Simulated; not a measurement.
**Geometry relaxation, with input and output: LiSi$_{16}$C$_{16}$ (part 2 of 3)**

LiSi$_{16}$C$_{16}$ (defect cell, 33 atoms in the cell); DFT PBE, scalar-relativistic, plane waves, PAW, spin-polarised; cutoff 420 eV, 1×1×1 k-mesh, Gaussian smearing of 0.01 eV, collinear spins. The structure derives from a Materials Project entry. It belongs to a series of runs on one base structure; here: Li interstitial, charge +0, atoms relaxed at the host's cell.

Log, continued
```
SCF iter   1: F=—  HF=-14392.829231 eV  |F-HF|=—  |Δ(HF+E_count)|=         —  Δρ=6.62e-4 (↑6.33e-4 ↓6.62e-4)  dr2=5.96e-3  dr2_m=3.12e-6  M=1.000 μB ∫|m|=1.108 μB  β_m=0.30  ethr=7.93e-5  ⟨swp⟩=3.0  Hψ=508  notcnv=0  defer=58
preconditioner: auto → Kerker (q_TF=auto, 2.332 Å⁻¹)  [metal: Δε(μ)=0.000 eV  Ē_g=12.088 eV  σ=0.010 eV  W_gap=0.00  n_scr=78 (ndim 8)  ℏωp=23.0 eV  f_vac=0.000  D(μ)=112.84/eV (n_scr^D=2730)]
spin=Collinear: Kerker preconditioning applied to the charge; magnetization (m = ρ↑ − ρ↓) channel mixes plain (no charge-response kernel on spin).
SCF iter   2: F=—  HF=-14392.828515 eV  |F-HF|=—  |Δ(HF+E_count)|=   7.16e-4  Δρ=4.58e-4 (↑4.33e-4 ↓4.58e-4)  dr2=3.14e-3  dr2_m=1.73e-6  M=1.000 μB ∫|m|=1.108 μB  β_m=0.62  ethr=4.55e-6  ⟨swp⟩=1.0  Hψ=230  notcnv=0  defer=58
SCF iter   3: F=—  HF=-14392.827770 eV  |F-HF|=—  |Δ(HF+E_count)|=   7.45e-4  Δρ=9.42e-5 (↑9.01e-5 ↓9.42e-5)  dr2=2.83e-4  dr2_m=6.13e-8  M=1.000 μB ∫|m|=1.108 μB  β_m=0.78  ethr=2.40e-6  ⟨swp⟩=2.0  Hψ=212  notcnv=0  defer=58
SCF iter   4: F=—  HF=-14392.827711 eV  |F-HF|=—  |Δ(HF+E_count)|=   5.93e-5  Δρ=3.03e-5 (↑2.99e-5 ↓3.03e-5)  dr2=2.70e-5  dr2_m=6.63e-9  M=1.000 μB ∫|m|=1.108 μB  β_m=0.89  ethr=2.16e-7  ⟨swp⟩=2.0  Hψ=240  notcnv=0  defer=58
SCF iter   5: F=—  HF=-14392.827706 eV  |F-HF|=—  |Δ(HF+E_count)|=   5.20e-6  Δρ=5.22e-6 (↑5.22e-6 ↓5.22e-6)  dr2=4.76e-7  dr2_m=1.05e-10  M=1.000 μB ∫|m|=1.108 μB  β_m=0.94  ethr=2.06e-8  ⟨swp⟩=2.0  Hψ=258  notcnv=0  defer=58
SCF iter   6: F=-14392.827706 eV  HF=-14392.827706 eV  |F-HF|=1.90e-9  |Δ(HF+E_count)|=   1.79e-8  Δρ=1.44e-6 (↑1.39e-6 ↓1.44e-6)  dr2=2.97e-8  dr2_m=1.11e-11  M=1.000 μB ∫|m|=1.108 μB  ethr=7.63e-11  ⟨swp⟩=13.0  Hψ=1127  notcnv=0
SCF 5 converged in 6 iterations: F = -14392.827706 eV  dr2 = 2.97e-8
relax step   5: F+E_penalty+E_count = -14392.82770571 eV  Δ(F+E_penalty+E_count) = -1.186e-2 eV  max|allowed force component| = 3.740e-2 eV/Å  Δτ_max = 0.0066 Å  (6 SCF iters, accepted)
SCF iter   1: F=—  HF=-14392.828349 eV  |F-HF|=—  |Δ(HF+E_count)|=         —  Δρ=1.65e-4 (↑1.52e-4 ↓1.65e-4)  dr2=5.45e-4  dr2_m=2.51e-7  M=1.000 μB ∫|m|=1.108 μB  β_m=0.30  ethr=1.73e-6  ⟨swp⟩=2.0  Hψ=384  notcnv=0  defer=58
preconditioner: auto → Kerker (q_TF=auto, 2.332 Å⁻¹)  [metal: Δε(μ)=0.000 eV  Ē_g=12.087 eV  σ=0.010 eV  W_gap=0.00  n_scr=78 (ndim 8)  ℏωp=23.0 eV  f_vac=0.000  D(μ)=112.84/eV (n_scr^D=2730)]
spin=Collinear: Kerker preconditioning applied to the charge; magnetization (m = ρ↑ − ρ↓) channel mixes plain (no charge-response kernel on spin).
SCF iter   2: F=—  HF=-14392.828255 eV  |F-HF|=—  |Δ(HF+E_count)|=   9.42e-5  Δρ=1.19e-4 (↑1.09e-4 ↓1.19e-4)  dr2=3.04e-4  dr2_m=1.38e-7  M=1.000 μB ∫|m|=1.108 μB  β_m=0.65  ethr=4.16e-7  ⟨swp⟩=1.0  Hψ=230  notcnv=0  defer=58
SCF iter   3: F=—  HF=-14392.828171 eV  |F-HF|=—  |Δ(HF+E_count)|=   8.45e-5  Δρ=1.24e-5 (↑1.20e-5 ↓1.24e-5)  dr2=3.99e-6  dr2_m=1.19e-9  M=1.000 μB ∫|m|=1.108 μB  β_m=0.82  ethr=2.32e-7  ⟨swp⟩=2.0  Hψ=240  notcnv=0  defer=58
SCF iter   4: F=—  HF=-14392.828160 eV  |F-HF|=—  |Δ(HF+E_count)|=   1.06e-5  Δρ=3.83e-6 (↑3.74e-6 ↓3.83e-6)  dr2=4.75e-7  dr2_m=1.36e-10  M=1.000 μB ∫|m|=1.108 μB  β_m=0.91  ethr=3.05e-9  ⟨swp⟩=2.0  Hψ=270  notcnv=0  defer=58
SCF iter   5: F=-14392.828160 eV  HF=-14392.828160 eV  |F-HF|=2.96e-8  |Δ(HF+E_count)|=   9.70e-8  Δρ=1.27e-6 (↑1.26e-6 ↓1.27e-6)  dr2=4.73e-8  dr2_m=8.11e-12  M=1.000 μB ∫|m|=1.108 μB  ethr=7.63e-11  ⟨swp⟩=13.0  Hψ=955  notcnv=0
SCF 6 converged in 5 iterations: F = -14392.828160 eV  dr2 = 4.73e-8
relax step   6: F+E_penalty+E_count = -14392.82816005 eV  Δ(F+E_penalty+E_count) = -4.543e-4 eV  max|allowed force component| = 4.405e-3 eV/Å  Δτ_max = 0.0016 Å  (5 SCF iters, accepted)
```

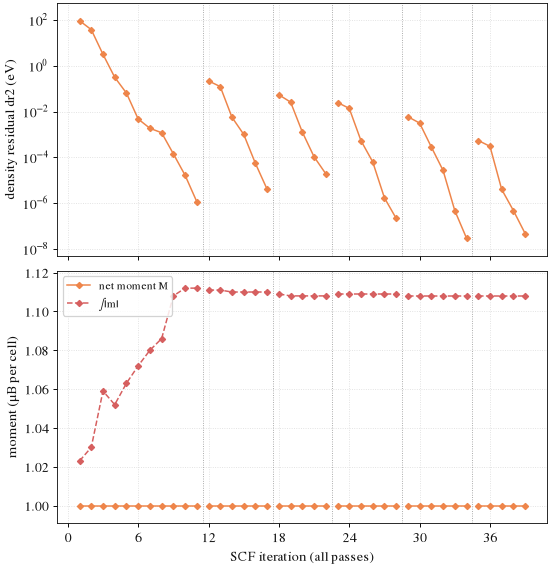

Figure 1. Convergence of the self-consistent field: density residual dr2 and magnetic moment against the SCF iteration. The dotted lines part the SCF passes of the relaxation: geometry steps, rejected trials and re-solves on a re-selected basis. The 6 passes take 5 to 11 iterations each, 39 in all. The net moment stays at 1.0 μB per cell.

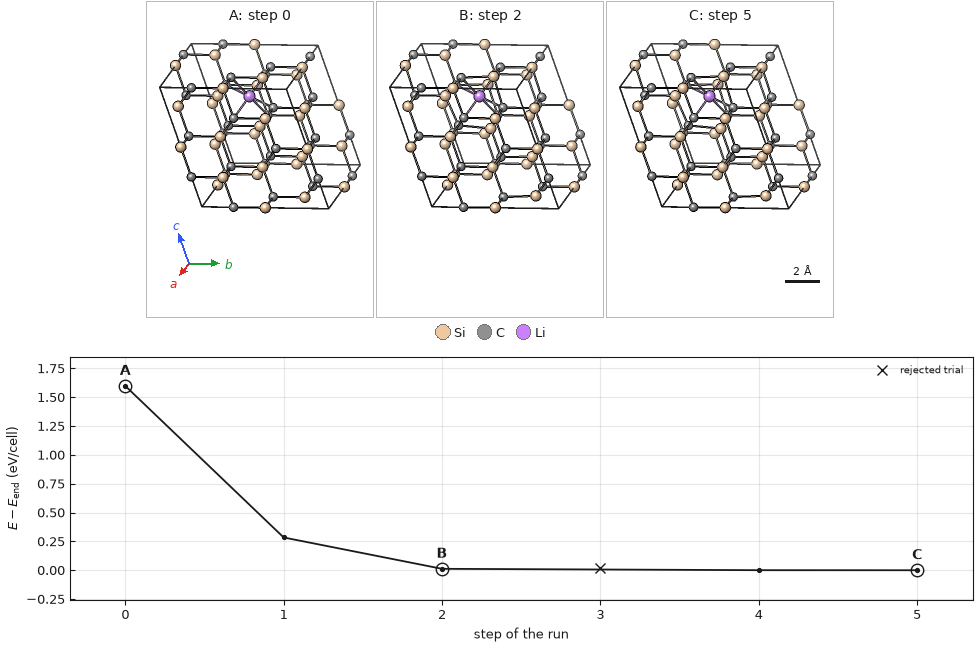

Figure 2. Frames of the relaxation (ball-and-stick view of the cell of the calculation (origin shifted), seen at an oblique angle) above the curves, on which the letters mark them (the first geometry is step 0 here and step 1 in the log).

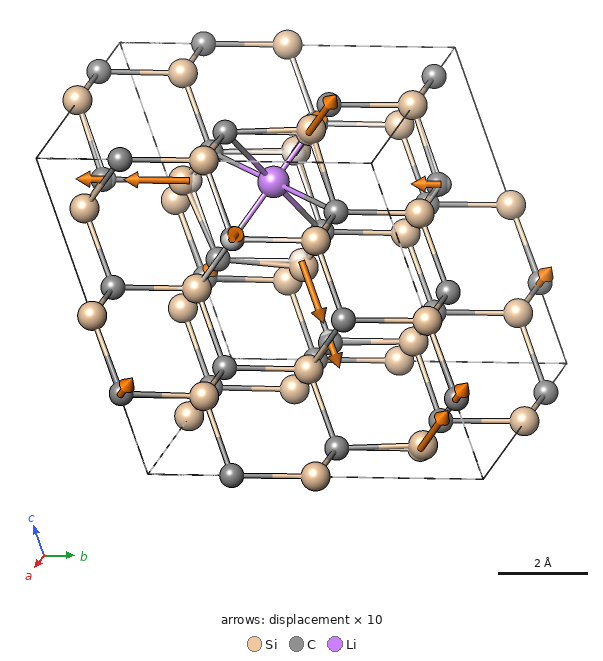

Figure 3. Start (faint) and end (solid) with the displacements as orange arrows, magnified 10 times (ball-and-stick view of the cell of the calculation (origin shifted), seen at an oblique angle). The largest moves, 0.15 Å, are those of Si2, Si8, Si11 and Si14. Largest moves by element: Si 0.15 Å, C 0.07 Å. Li stays in place. The lattice vectors keep their values. Among the contacts that change: Si11–C23 1.896 → 1.815 Å, Si11–C20 1.896 → 1.945 Å, Si10–C26 1.896 → 1.882 Å, C20–Li33 2.190 → 2.176 Å. Among the angles that change: Si8–C25–Si14 109.5° → 118.6°, C20–Si8–C24 109.5° → 104.6°, Si8–C25–Li33 54.7° → 59.3°. After 5 geometry steps the energy has fallen by 1.597 eV per cell of the calculation. The largest force component goes from 3.1 to 0.0044 eV/Å. The line search rejected the trial step at point 3 (counted from 0) and went back. (Atoms are counted from 1 in the order of the input.)

```
SCF converged after 5 iterations
Magnetization: 1.0000 μB (66.0000 up, 65.0000 down)
Absolute magnetization: 1.1148 μB (∫|ρ↑−ρ↓|, with the PAW one-centre terms)
Spin contamination: 0.0019 ħ² per cell (⟨S²⟩ above its minimum at these occupations)
Per-site moments (μB) at R_I (Å): [(0.005778771513488462, 0.7763293901772887), (0.00709089574022602, 0.7485520607581594), (0.005778771513488463, 0.7763293901772887), (0.005778771513488433, 0.7763293901772885), (0.0057787715134884725, 0.7763293901772887), (0.0057787715134885375, 0.7763293901772887), (0.005778771513488487, 0.776329390177289), (0.007090895740226014, 0.7485520607581595), (0.005778771513488515, 0.7763293901772887), (0.005778771513488451, 0.7763293901772885), (0.007090895740225979, 0.7485520607581594), (0.005778771513488486, 0.7763293901772883), (0.00577877151348852, 0.776329390177289), (0.007090895740226035, 0.7485520607581594), (0.005778771513488463, 0.7763293901772887), (0.005778771513488445, 0.7763293901772884), (0.004302141594002956, 0.7832652734881385), (-0.007364297223358689, 0.7485520607581594), (0.004302141594002978, 0.7832652734881383), (0.00521612866120855, 0.7805407693702645), (0.005216128661208613, 0.7805407693702647), (0.004302141594002993, 0.7832652734881382), (-0.0073642972233586845, 0.7485520607581594), (0.0052161286612086, 0.7805407693702644), (0.005216128661208623, 0.7805407693702642), (-0.007364297223358696, 0.7485520607581594), (0.0052161286612086, 0.7805407693702647), (-0.007364297223358707, 0.7485520607581595), (0.004302141594002993, 0.7832652734881382), (0.005216128661208621, 0.7805407693702644), (0.0043021415940029655, 0.7832652734881382), (0.0043021415940029785, 0.7832652734881382), (-0.00038399151083271313, 0.8448079619455534)]
Free energy (F): -14392.828160 eV
Harris-Foulkes:  -14392.828160 eV  (|F-HF|=2.96e-8)
Internal energy: -14392.822518 eV  (E = F + TS)
E sigma→0 (E₀):  -14392.825339 eV
Entropy (-TS):   -0.005642 eV (-0.171 meV/atom)
Fermi energy:    10.569995 eV
--- Per-component energies (eV) ---
  E_band       = 403.499218
  E_kinetic    = 2206.491584
  E_local      = -1775.781298  (includes V_loc(G=0)·N_el)
  E_nonlocal   = 792.523505
  E_hartree    = 553.382025
  E_xc         = -1699.686858
  E_vxc        = -1765.226129  (∫ρ·V_xc dr)
  E_paw        = -9815.388940  (= ΣΔE_a)
  E_vpaw       = -161.274452  (= ΣTr[D̂ρ^β])
  E_aug_tail   = 0.000225  (compensation charges beyond the density's cutoff)
  E_ewald      = -4654.362761
  E_smearing   = -0.005642  (= −TS)
  E_closure    = 0.000000  (closes the sum)
  Σ components = -14392.828160   (vs F -14392.828160, Δ=0.00e0)
--- Forces (eV/Å), atoms counted from 1 ---
  atom   1  Si     0.00125465    -0.00130294     0.00130294
  atom   2  Si     0.00077219    -0.00077219    -0.00077219
  atom   3  Si    -0.00130294    -0.00125465    -0.00130294
  atom   4  Si     0.00130294     0.00125465    -0.00130294
  atom   5  Si    -0.00125465    -0.00130294    -0.00130294
  atom   6  Si     0.00130294    -0.00125465     0.00130294
  atom   7  Si    -0.00130294     0.00130294     0.00125465
  atom   8  Si     0.00077219     0.00077219     0.00077219
  atom   9  Si     0.00130294    -0.00130294     0.00125465
  atom  10  Si    -0.00130294     0.00125465     0.00130294
  atom  11  Si    -0.00077219     0.00077219    -0.00077219
  atom  12  Si    -0.00125465     0.00130294     0.00130294
  atom  13  Si     0.00125465     0.00130294    -0.00130294
  atom  14  Si    -0.00077219    -0.00077219     0.00077219
  atom  15  Si    -0.00130294    -0.00130294    -0.00125465
  atom  16  Si     0.00130294     0.00130294    -0.00125465
  atom  17  C     -0.00000000    -0.00000000    -0.00000000
  atom  18  C     -0.00152304     0.00152304     0.00152304
  atom  19  C     -0.00000000    -0.00000000     0.00000000
  atom  20  C     -0.00000000    -0.00440527     0.00000000
  atom  21  C      0.00440527    -0.00000000    -0.00000000
  atom  22  C     -0.00000000    -0.00000000     0.00000000
  atom  23  C      0.00152304    -0.00152304     0.00152304
  atom  24  C     -0.00440527     0.00000000    -0.00000000
  atom  25  C     -0.00000000     0.00000000    -0.00440527
  atom  26  C      0.00152304     0.00152304    -0.00152304
  atom  27  C     -0.00000000    -0.00000000     0.00440527
  atom  28  C     -0.00152304    -0.00152304    -0.00152304
  atom  29  C     -0.00000000    -0.00000000     0.00000000
  atom  30  C     -0.00000000     0.00440527     0.00000000
  atom  31  C     -0.00000000     0.00000000    -0.00000000
  atom  32  C     -0.00000000     0.00000000    -0.00000000
  atom  33  Li    -0.00000000    -0.00000000     0.00000000
  max |Σ_I F_I| component: 1.95e-18 eV/Å
--- Band table (eV) ---
  k-point 0 ↑: bands = ["-36.4897", "-5.8304", "-3.1195", "-3.1195", "-3.1195", "-2.8881", "-2.8881", "-2.8881", "-2.7553", "-2.7553", "-2.7236", "-2.7236", "-2.7236", "-2.5627", "-1.0414", "-0.7567", "-0.7567", "1.6246", "1.6246", "1.6246", "3.4439", "3.4439", "3.4439", "3.4958", "3.4958", "3.4958", "3.5085", "3.5085", "3.5085", "3.6373", "3.6373", "3.8545", "4.9999", "4.9999", "5.0609", "5.0766", "5.0766", "5.0766", "5.1778", "5.1778", "5.1778", "5.1893", "5.1893", "5.1893", "6.1529", "6.1529", "6.1529", "6.4003", "6.4003", "6.4003", "8.1495", "8.1495", "8.1495", "8.2581", "8.2581", "8.2581", "8.4036", "8.4139", "8.4139", "8.4139", "8.4271", "8.4271", "9.4932", "9.4932", "9.4932", "10.5700", "10.5700", "11.1723", "13.5941", "13.5941", "13.5941", "14.4322", "14.4322", "14.4322", "14.7002", "14.7002", "14.7002", "14.8098", "14.8098", "14.8098", "14.8566", "14.8566", "15.0910", "16.0794", "16.5591", "16.5591", "16.5591", "17.6398", "17.6398", "17.6398", "17.7726", "17.7726", "17.7726", "17.8865", "17.8865", "17.8865", "17.8988", "17.8988", "18.2799", "18.2799"]
  k-point 0 ↓: bands = ["-36.4905", "-5.7824", "-3.0836", "-3.0836", "-3.0836", "-2.8495", "-2.8495", "-2.8495", "-2.7374", "-2.7374", "-2.6856", "-2.6856", "-2.6856", "-2.5428", "-1.0374", "-0.7275", "-0.7275", "1.6594", "1.6594", "1.6594", "3.4987", "3.4987", "3.4987", "3.5627", "3.5627", "3.5627", "3.5740", "3.5740", "3.5740", "3.6525", "3.6525", "3.8747", "5.0287", "5.0287", "5.0872", "5.1077", "5.1077", "5.1077", "5.2172", "5.2172", "5.2172", "5.2336", "5.2336", "5.2336", "6.1735", "6.1735", "6.1735", "6.4350", "6.4350", "6.4350", "8.1593", "8.1593", "8.1593", "8.2671", "8.2671", "8.2671", "8.4218", "8.4296", "8.4296", "8.4296", "8.4475", "8.4475", "9.5050", "9.5050", "9.5050", "10.8598", "10.8598", "11.2487", "13.6226", "13.6226", "13.6226", "14.5641", "14.5641", "14.5641", "14.8583", "14.8583", "14.8583", "14.9119", "14.9119", "14.9668", "14.9668", "14.9668", "15.2181", "16.1614", "16.6168", "16.6168", "16.6168", "17.7307", "17.7307", "17.7307", "17.9082", "17.9082", "17.9082", "17.9369", "17.9369", "18.0102", "18.0102", "18.0102", "18.3954", "18.3954"]
--- Relaxed structure (6 steps of the walk, 5 accepted, 0 SCFs on fresh bases) ---
  F+E_penalty+E_count = -14392.82816005 eV   max|allowed force component| = 4.405e-3 eV/Å
  atoms:
    - { symbol: Si, position: [0.2494398767340013, 0.24796880095070944, 0.7494398767340014] }
    - { symbol: Si, position: [0.4999999999999998, 0.0, 0.7300231771974373] }
    - { symbol: Si, position: [0.2520311990492906, 0.5014710757832919, 0.5014710757832919] }
    - { symbol: Si, position: [0.5, 0.25056012326599864, 0.49852892421670814] }
    - { symbol: Si, position: [0.7505601232659986, 0.0, 0.49852892421670797] }
    - { symbol: Si, position: [0.7479688009507095, 0.7494398767340014, 0.7494398767340014] }
    - { symbol: Si, position: [0.0014710757832919197, 0.5014710757832918, 0.7520311990492905] }
    - { symbol: Si, position: [0.23002317719743737, 0.0, 0.0] }
    - { symbol: Si, position: [0.24943987673400128, 0.7494398767340014, 0.24796880095070942] }
    - { symbol: Si, position: [0.5, 0.49852892421670814, 0.25056012326599864] }
    - { symbol: Si, position: [0.7699768228025626, 0.2699768228025626, 0.2699768228025626] }
    - { symbol: Si, position: [-0.0014710757832919197, 0.0, 0.25056012326599864] }
    - { symbol: Si, position: [0.0014710757832919197, 0.7520311990492905, 0.5014710757832918] }
    - { symbol: Si, position: [0.4999999999999998, 0.7300231771974373, 0.0] }
    - { symbol: Si, position: [0.7505601232659986, 0.49852892421670797, 0.0] }
    - { symbol: Si, position: [-0.0014710757832919197, 0.25056012326599864, 0.0] }
    - { symbol: C, position: [0.24999999999999997, 0.24999999999999997, 0.49999999999999994] }
    - { symbol: C, position: [0.5, 8.673617379884035e-19, 0.49080702847602753] }
    - { symbol: C, position: [0.25000000000000006, 0.5, 0.24999999999999997] }
    - { symbol: C, position: [0.5, 0.24836791109095058, 0.2483679110909505] }
    - { symbol: C, position: [0.7483679110909505, 0.0, 0.2483679110909504] }
    - { symbol: C, position: [0.7500000000000001, 0.7500000000000001, 0.49999999999999994] }
    - { symbol: C, position: [0.009192971523972446, 0.5091929715239724, 0.5091929715239724] }
    - { symbol: C, position: [0.25163208890904937, 0.9999999999999999, 0.7516320889090494] }
    - { symbol: C, position: [0.25163208890904937, 0.7516320889090495, 0.0] }
    - { symbol: C, position: [0.5, 0.49080702847602753, 1.734723475976807e-18] }
    - { symbol: C, position: [0.7483679110909505, 0.2483679110909504, 0.0] }
    - { symbol: C, position: [-0.009192971523972445, -1.734723475976807e-18, 0.0] }
    - { symbol: C, position: [0.0, 0.75, 0.2499999999999999] }
    - { symbol: C, position: [0.4999999999999999, 0.7516320889090494, 0.7516320889090495] }
    - { symbol: C, position: [0.75, 0.4999999999999999, 0.7500000000000001] }
    - { symbol: C, position: [0.0, 0.2499999999999999, 0.75] }
    - { symbol: Li, position: [0.49999999999999994, 0.0, 0.0] }
--- Löwdin populations: 33 sites ---
  site symbol       q [e]    m [muB]
     0     Si      2.9479     0.0394
     1     Si      3.0440     0.0530
     2     Si      2.9479     0.0394
     3     Si      2.9479     0.0394
     4     Si      2.9479     0.0394
     5     Si      2.9479     0.0394
     6     Si      2.9479     0.0394
     7     Si      3.0440     0.0530
     8     Si      2.9479     0.0394
     9     Si      2.9479     0.0394
    10     Si      3.0440     0.0530
    11     Si      2.9479     0.0394
    12     Si      2.9479     0.0394
    13     Si      3.0440     0.0530
    14     Si      2.9479     0.0394
    15     Si      2.9479     0.0394
    16      C      4.9909     0.0178
    17      C      4.9860    -0.0127
    18      C      4.9909     0.0178
    19      C      4.9920     0.0202
    20      C      4.9920     0.0202
    21      C      4.9909     0.0178
    22      C      4.9860    -0.0127
    23      C      4.9920     0.0202
    24      C      4.9920     0.0202
    25      C      4.9860    -0.0127
    26      C      4.9920     0.0202
    27      C      4.9860    -0.0127
    28      C      4.9909     0.0178
    29      C      4.9920     0.0202
    30      C      4.9909     0.0178
    31      C      4.9909     0.0178
    32     Li      2.2094     0.0004
  spilling = 0.010673 (of n_electrons = 131.000000)
```

Cost: a run of the PBE relaxation behind this (33 atoms in its input) took 20 s of wall time on 4 threads of Arm Neoverse N1, with a peak memory of 0.62 GiB. The command was `dft run input.yaml --threads 4 --pin off --max-ram 8192MiB --backend cpu --events-out ev --progress --plain --runs-dir out`. The machine was shared, and the program was a development build.
